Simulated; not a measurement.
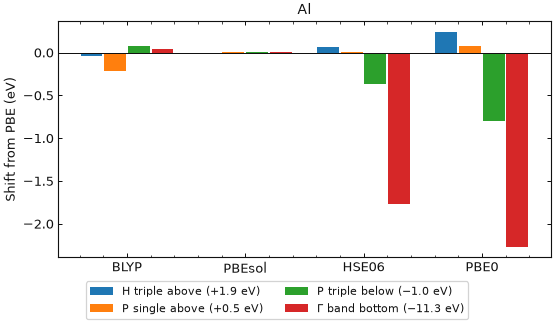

Levels near the Fermi level of bcc Al, space group Im-3m, 1 atom in the primitive cell (cubic a = 3.182 Å), a metal, by five methods on one cell, as shifts from PBE. Each level is counted from the Fermi level of its run and named by k point, degeneracy (spin aside) and side; the legend gives its PBE energy; the band bottom is the lowest valence level above the core-like shells. The cell is at 4 GPa in PBE.

Question: Which method departs most from PBE, and how?

Answer: PBE0: it moves H triple above by +0.24 eV, P single above by +0.07 eV, P triple below by −0.79 eV and Γ band bottom by −2.27 eV. Exact exchange pushes filled levels down from the Fermi level and so widens the occupied bands.

Question: How does the occupied bandwidth compare?

Answer: The Fermi level lies 11.23 eV (BLYP), 11.28 eV (PBE), 11.26 eV (PBEsol), 13.04 eV (HSE06) and 13.54 eV (PBE0) above the band bottom.

| method | H triple above (eV) | P single above (eV) | P triple below (eV) | Γ band bottom (eV) |
| --- | --- | --- | --- | --- |
| BLYP | 1.89 | 0.33 | −0.93 | −11.23 |
| PBE | 1.93 | 0.54 | −1.01 | −11.28 |
| PBEsol | 1.93 | 0.54 | −1.00 | −11.26 |
| HSE06 | 1.99 | 0.54 | −1.38 | −13.04 |
| PBE0 | 2.16 | 0.61 | −1.80 | −13.54 |

Settings. BLYP: built-in PAW, 12×12×12 k mesh, 420 eV cutoff, Fermi-Dirac smearing of 0.05 eV. PBE: built-in PAW, 12×12×12 k mesh, 420 eV cutoff, Gaussian smearing of 0.027 eV. PBEsol: built-in PAW, 12×12×12 k mesh, 420 eV cutoff, Fermi-Dirac smearing of 0.05 eV. HSE06: built-in PAW, 8×8×8 k mesh, 420 eV cutoff, Fermi-Dirac smearing of 0.05 eV. PBE0: built-in PAW, 8×8×8 k mesh, 420 eV cutoff, Fermi-Dirac smearing of 0.05 eV. No run carries moments or holds spin-orbit coupling.

This isn't the form of Al at room conditions, which is fcc. BLYP, PBEsol, HSE06 and PBE0: the PAW data sets were made with another functional. HSE06 and PBE0: the k mesh is thin for exact exchange. PBE0: unscreened exact exchange wrongly thins out the states at the Fermi level of a metal. The meshes or smearings differ, which moves the Fermi levels.

Wall times: PBE single point, 0.36 s on 2 threads; BLYP band structure, 0.66 s on 2 threads; PBEsol single point, 1.3 s on one thread; PBE0 single point, 12 s on one NVIDIA H100 GPU, with 2 threads; HSE06 single point, 14 s on one NVIDIA H100 GPU, with 2 threads. They ran on 1 to 2 threads of various AMD EPYC, Arm Neoverse and Intel Xeon processors, plus one NVIDIA H100 GPU for 2 of the runs. Each time covers all that its run computed. The hosts were shared, so the times are rough. The program was a development build.
